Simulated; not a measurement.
## Energy of ZnO along a shift of atoms along one path

System: ZnO (Cm, 4 atoms in the cell).
Method: DFT r2SCAN, scalar-relativistic, plane waves, PAW, no spin polarisation.

The 7 runs differ only in the geometry, by a shift of atoms along one path in a fixed cell. The shift s is measured from run 4: Zn1 moves along the Cartesian direction (−0.51, −0.29, −0.81). The structure derives from an entry of the Crystallography Open Database.

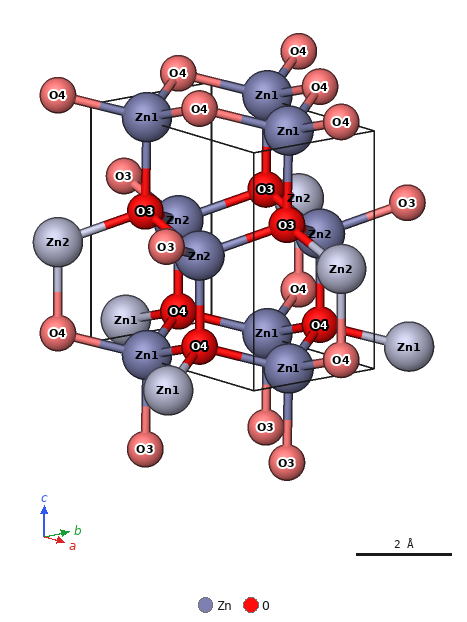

Figure 1. The structure of run 4 (ball-and-stick view of the cell 2 times as large as that of the calculation, set on its symmetry axes, seen at an oblique angle; neighbours outside the cell are drawn fainter; atoms are numbered from 1 in the order of the input). An atom can appear more than once, as a periodic image.

**Input of run 4**
```yaml
crystal:
  lattice:
    - [3.2493987239, 0.0, 0.0]
    - [-1.6246993619, 2.8140618419, 0.0]
    - [0.0, 0.0, 5.2038]
  atoms:
    - { symbol: Zn, position: [0.3125500856, 0.6562750428, -0.0155874358] }
    - { symbol: Zn, position: [0.6666666667, 0.3333333333, 0.5] }
    - { symbol: O, position: [0.3333333333, 0.6666666667, 0.3821] }
    - { symbol: O, position: [0.6666666667, 0.3333333333, 0.8821] }
basis:
  ecutwfc: 500
kpoints:
  mp_grid: { grid: [12, 12, 6] }
hamiltonian:
  xc: r2scan
scf:
  occupations: { method: gaussian, width: 0.05 }
output:
  forces: true
  stress: true
  eigenvalues: true
```

Command:
```bash
dft run input.yaml --threads 2 --pin off --max-ram 5120MiB --backend cpu --events-out ev --progress --plain --runs-dir out
```

Lattice vectors (Å) and fractional positions of run 4:
```
   3.249399    0.000000    0.000000
  -1.624699    2.814062    0.000000
   0.000000    0.000000    5.203800
Zn  0.312550  0.656275 -0.015587
Zn  0.666667  0.333333  0.500000
O   0.333333  0.666667  0.382100
O   0.666667  0.333333  0.882100
```

Run 6 differs from it as follows:
```diff
-    - { symbol: Zn, position: [0.3125500856, 0.6562750428, -0.0155874358] }
+    - { symbol: Zn, position: [0.2986876594, 0.6493438297, -0.0259842554] }
```

**Results, with one run withheld**

| run | shift s of Zn1 (Å) | free energy per atom, from the lowest run given (meV) | pressure (GPa) | gap on the mesh (eV) | force along the path (eV/Å) |
| --- | --- | --- | --- | --- | --- |
| 1 | −0.3000 | 45.48 | 0.66 | 1.16 | 2.181 |
| 2 | −0.2333 | 15.98 | −0.32 | 1.20 | 1.375 |
| 3 | −0.0333 | 0.00 | −0.89 | 1.22 | −0.695 |
| 4 | 0.0000 | 7.20 | −0.64 | 1.21 | −1.037 |
| 5 | 0.0333 | 17.29 | −0.29 | 1.20 | −1.390 |
| 6 | 0.0667 | ? | ? | ? | ? |
| 7 | 0.1000 | 46.72 | 0.74 | 1.17 | −2.153 |

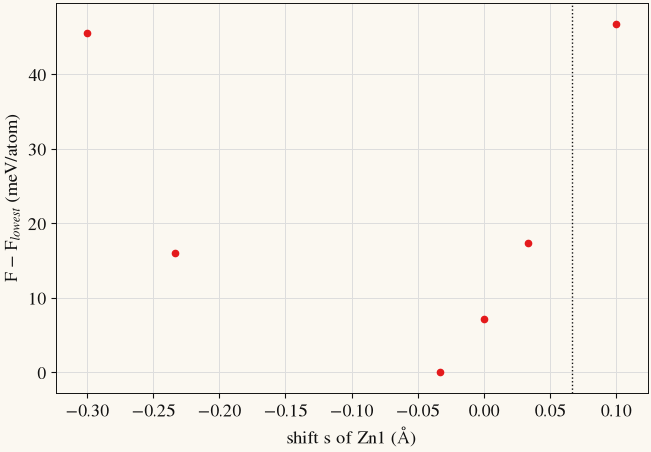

Figure 2. Free energy per atom of the runs given; the dotted line marks run 6.

Fit the runs given and predict run 6.

A cubic polynomial in the coordinate, fitted to the 6 runs given, misses them by at most 0.25 meV per atom. With x = s + 0.0722, it reads F = −5.3335 + 80.366 x + 1305.3 x² − 113.36 x³ (meV per atom). At run 6 it gives 30.71 meV per atom, and the run itself gives 30.44. The slope of the fit gives a force −dF/ds of −1.746 eV/Å along the path (summed over the atoms that move), and the printed forces give −1.762 eV/Å. The fit has its minimum at s = −0.1029 Å. The gap on the mesh lies between 1.16 eV (run 1) and 1.22 eV (run 3); run 6 has 1.18 eV. These are gaps of this functional on this mesh, which can miss the band edges; they aren't the measured gap.

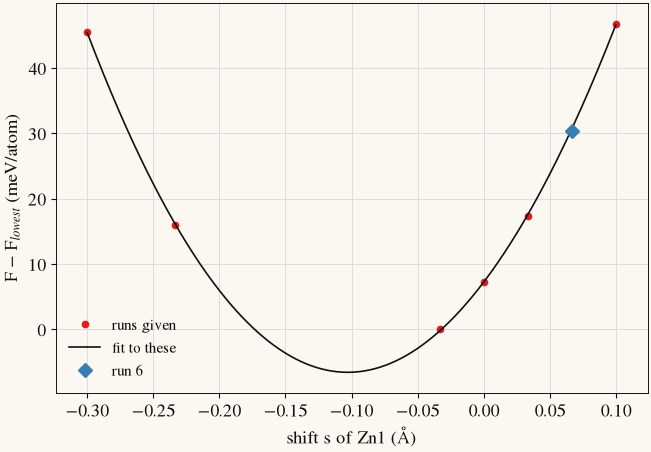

Figure 3. The fit and the withheld run.

**Output, shortened to warnings, some set-up lines, iterations and results (run 6)**
```
Basis set: ecut = 500 eV, 1201 PW (Γ), exchange–correlation on 96×96×160 points (64 copies of the dense FFT grid, shifted against one another)
Symmetry: 2 space group operations
k-points: 242 of 864 (time reversal used)
Initial density: superposition of atomic densities (neutral atoms: chi_scale 0, normalization atom), corrected by the library's trained network
[...]
SCF iter   1: F=—  HF=-7789.686612 eV  |F-HF|=—  |Δ(HF+E_count)|=         —  Δρ=2.05e-2  dr2=9.81e-2  dr2_τ=1.01e-1  ethr=1.77e-3  ⟨swp⟩=5.8  Hψ=23621  notcnv=0
SCF iter   2: F=—  HF=-7789.709351 eV  |F-HF|=—  |Δ(HF+E_count)|=   2.27e-2  Δρ=4.97e-3  dr2=9.57e-3  dr2_τ=6.98e-4  ethr=2.72e-4  ⟨swp⟩=2.6  Hψ=12271  notcnv=0
SCF iter   3: F=—  HF=-7789.706639 eV  |F-HF|=—  |Δ(HF+E_count)|=   2.71e-3  Δρ=4.82e-3  dr2=5.59e-3  dr2_τ=2.17e-4  ethr=2.66e-5  ⟨swp⟩=2.0  Hψ=10163  notcnv=0
SCF iter   4: F=—  HF=-7789.705384 eV  |F-HF|=—  |Δ(HF+E_count)|=   1.26e-3  Δρ=5.56e-4  dr2=1.21e-4  dr2_τ=2.87e-5  ethr=1.55e-5  ⟨swp⟩=2.0  Hψ=9096  notcnv=0
SCF iter   5: F=—  HF=-7789.705464 eV  |F-HF|=—  |Δ(HF+E_count)|=   8.00e-5  Δρ=3.07e-4  dr2=2.65e-5  dr2_τ=2.30e-6  ethr=3.37e-7  ⟨swp⟩=2.9  Hψ=11156  notcnv=0
SCF iter   6: F=—  HF=-7789.705490 eV  |F-HF|=—  |Δ(HF+E_count)|=   2.62e-5  Δρ=1.05e-4  dr2=4.68e-6  dr2_τ=5.65e-7  ethr=7.37e-8  ⟨swp⟩=2.0  Hψ=9196  notcnv=0
SCF iter   7: F=—  HF=-7789.705489 eV  |F-HF|=—  |Δ(HF+E_count)|=   5.37e-7  Δρ=3.95e-5  dr2=5.66e-7  dr2_τ=7.91e-8  ethr=1.30e-8  ⟨swp⟩=2.0  Hψ=9448  notcnv=0
SCF iter   8: F=-7789.705490 eV  HF=-7789.705490 eV  |F-HF|=2.63e-8  |Δ(HF+E_count)|=   2.16e-7  Δρ=1.35e-5  dr2=6.62e-8  dr2_τ=2.57e-9  ethr=2.78e-10  ⟨swp⟩=6.0  Hψ=27398  …
SCF 1 converged in 8 iterations: F = -7789.705490 eV  dr2 = 6.62e-8
SCF converged after 8 iterations
Free energy (F): -7789.705490 eV
Harris-Foulkes:  -7789.705490 eV  (|F-HF|=2.63e-8)
Internal energy: -7789.705490 eV  (E = F + TS)
E sigma→0 (E₀):  -7789.705490 eV
Fermi energy:    7.519067 eV
--- Per-component energies (eV) ---
  E_band       = 45.602071
  E_kinetic    = 612.656803
  E_local      = -4030.350645  (includes V_loc(G=0)·N_el)
  E_nonlocal   = 1342.395331
  E_hartree    = 1663.302068
  E_xc         = -392.712320
  E_vxc        = -315.703325  (∫ρ·V_xc dr)
  E_paw        = -4028.824078  (= ΣΔE_a)
  E_vpaw       = -909.156208  (= ΣTr[D̂ρ^β])
  E_aug_tail   = 0.001842  (compensation charges beyond the density's cutoff)
  E_vtau       = 19.157293  (kinetic-family band-sum trace: ∫τ·v_τ [+ j·A + Jᵃ·Aᵃ] dr)
  E_ewald      = -2955.745371
  E_core_change = -0.429119  (= ΣΔE_core)
  E_smearing   = -0.000000  (= −TS)
  E_closure    = -0.000000  (closes the sum)
  Σ components = -7789.705490   (vs F -7789.705490, Δ=0.00e0)
--- Forces (eV/Å), atoms counted from 1 ---
  atom   1  Zn     1.09296012     0.63102082     1.26215173
  atom   2  Zn    -0.03246471    -0.01874351    -0.62557583
  atom   3  O     -0.02891354    -0.01669324    -0.32990963
  atom   4  O     -1.03155889    -0.59557080    -0.30669450
  max |Σ_I F_I| component: 2.82e-5 eV/Å
--- Stress (GPa, compression-positive) ---
        3.639671       3.224559       1.560090
        3.224559      -0.083730       0.900719
        1.560091       0.900719      -3.038760
  P = ⅓ Tr σ = 0.1724 GPa (1.724 kbar)
```

Timing: 7 timed runs behind this (r2SCAN single point; inputs of 4 atoms) took 12 to 15 s of wall time each (median 13 s), on 2 threads of Intel Xeon 6975P-C (Granite Rapids). The hosts were shared with other jobs. The program was a development build.
